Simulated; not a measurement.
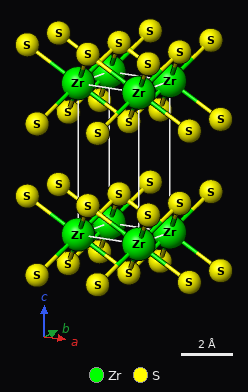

Starting structure of solid ZrS2 (built on the database structure type). A ball-and-stick model of the cell of the calculation, seen slightly off an axis.

Method: DFT, PBE-D3(BJ), plane waves, PAW.

The input:
```yaml
crystal:
  lattice:
    - [3.6913825498, 0.0, 0.0]
    - [-1.8456912749, 3.1968310632, 0.0]
    - [0.0, 0.0, 6.04107701]
  atoms:
    - { symbol: Zr, position: [0.0, 0.0, 0.0] }
    - { symbol: S, position: [0.66666667, 0.33333333, 0.76209003] }
    - { symbol: S, position: [0.33333333, 0.66666667, 0.23790997] }
kpoints:
  mp_grid: { grid: [12, 12, 4] }
hamiltonian:
  xc: pbe
  dispersion: d3bj
scf:
  occupations: { method: fermi_dirac, width: 0.02 }
relax:
  f_tol: 0.005
  cell: {}
```

Launched with:
```bash
dft run input.yaml --threads 2 --pin off --max-ram 2211MiB --backend cpu --events-out ev --progress --plain --runs-dir out
```

Q: Predict the outcome.

A: After 5 accepted moves (6 points after the start) the energy has fallen by 40.5 meV per cell of the calculation. The largest force component goes from 0.058 to 0.00023 eV/Å. The pressure goes from −1.91 to 0.00 GPa. The SCF was repeated once at an unchanged geometry on a basis and grid sized afresh for the cell, which shifted the energy by 0.5 meV per cell of the calculation at most. The largest moves relative to the cell, 0.099 Å, are those of S2 and S3. S2 goes along −c. Zr stays in place. Cell: a = b 3.691 → 3.635 Å (−1.5 %), c 6.041 → 5.721 Å (−5.3 %). Volume −8.2 %. Among the contacts that change: Zr1–S2 2.571 → 2.557 Å. The space group stays P-3m1 (No. 164).

History of the run:

```
step  E − E(0), meV/atom  largest force component, eV/Å  pressure, GPa  volume, Å³/atom                      note
   0                0.00                         0.0579          -1.91           23.763                          
   1               -1.68                         0.3387           0.46           21.292                          
   2              -12.88                         0.0071          -0.16           22.108                          
   3              -13.64                         0.0200          -0.11           21.837                          
   4              -13.65                         0.0099           0.08           21.804                          
   5              -13.65                         0.0000           0.00           21.819                          
   6              -13.50                         0.0002           0.00           21.819  same geometry, new basis
```

After the run, drawn alike:

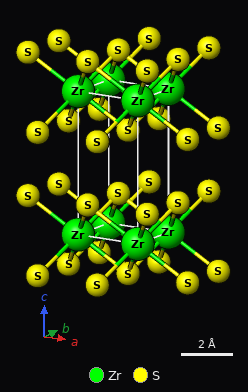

Cost: the PBE-D3(BJ) relaxation behind this (3 atoms in its input) needed 14 s of wall time on 2 threads of Intel Xeon Platinum 8259CL (Skylake/Cascade Lake), with a peak memory of 0.47 GiB. The host was shared, so the time is rough. The program was a development build.
